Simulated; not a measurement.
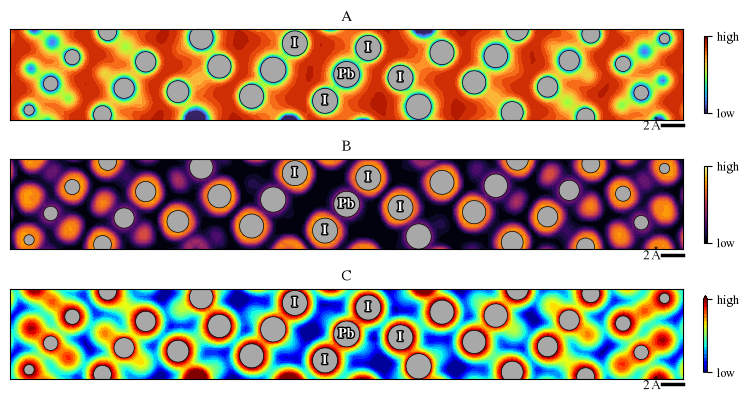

PbI2: 3 fields on the (111) plane of the conventional cell, with unlabelled colour scales. Grey discs cover the atomic cores.

Space group R-3m; a structure from a database of computed crystals, not necessarily the ambient phase.

These are results of DFT PBE+D3(BJ), scalar-relativistic, plane waves, PAW, not measurements.

```yaml
crystal:
  lattice:
    - [4.55594, 0.00000, 0.00000]
    - [-2.27797, 3.94556, 0.00000]
    - [0.00000, 0.00000, 63.00353]
  atoms:
    - { symbol: Pb, position: [0.33333, 0.66667, 0.11125] }
    - { symbol: Pb, position: [0.00000, 0.00000, 0.44459] }
    - { symbol: Pb, position: [0.66667, 0.33333, 0.77792] }
    - { symbol: Pb, position: [0.00000, 0.00000, 0.00000] }
    - { symbol: Pb, position: [0.66667, 0.33333, 0.33333] }
    - { symbol: Pb, position: [0.33333, 0.66667, 0.66667] }
    - { symbol: Pb, position: [0.33333, 0.66667, 0.22208] }
    - { symbol: Pb, position: [0.00000, 0.00000, 0.55541] }
    - { symbol: Pb, position: [0.66667, 0.33333, 0.88875] }
    - { symbol: I, position: [0.33333, 0.66667, 0.03004] }
    - { symbol: I, position: [0.00000, 0.00000, 0.36337] }
    - { symbol: I, position: [0.66667, 0.33333, 0.69670] }
    - { symbol: I, position: [0.33333, 0.66667, 0.30330] }
    - { symbol: I, position: [0.00000, 0.00000, 0.63663] }
    - { symbol: I, position: [0.66667, 0.33333, 0.96996] }
    - { symbol: I, position: [0.00000, 0.00000, 0.14129] }
    - { symbol: I, position: [0.66667, 0.33333, 0.47462] }
    - { symbol: I, position: [0.33333, 0.66667, 0.80796] }
    - { symbol: I, position: [0.66667, 0.33333, 0.19204] }
    - { symbol: I, position: [0.33333, 0.66667, 0.52538] }
    - { symbol: I, position: [0.00000, 0.00000, 0.85871] }
    - { symbol: I, position: [0.00000, 0.00000, 0.25211] }
    - { symbol: I, position: [0.66667, 0.33333, 0.58545] }
    - { symbol: I, position: [0.33333, 0.66667, 0.91878] }
    - { symbol: I, position: [0.66667, 0.33333, 0.08122] }
    - { symbol: I, position: [0.33333, 0.66667, 0.41455] }
    - { symbol: I, position: [0.00000, 0.00000, 0.74789] }
```

Question: The panels show electron localisation function, electrostatic potential energy of an electron and valence pseudo-density in some order. Assign them.

Answer: Panel A: electrostatic potential energy of an electron (low next to the atoms, rising into the space between them). Panel B: electron localisation function. Panel C: valence pseudo-density. From the grid: Pb–I (3.24 Å): the density is about 0.2 e/Å³ at the midpoint; the ELF is about 0.35 at the midpoint and 0.25 at its lowest between the atoms.

The PBE+D3(BJ) cell relaxation behind this (9 atoms in its input) took 20 min on one thread (processor not recorded). The command was `dft run input.yaml --threads 1 --pin off --max-ram 3072MiB --backend cpu --events-out ev --progress --plain --runs-dir out`. The program was a development build.
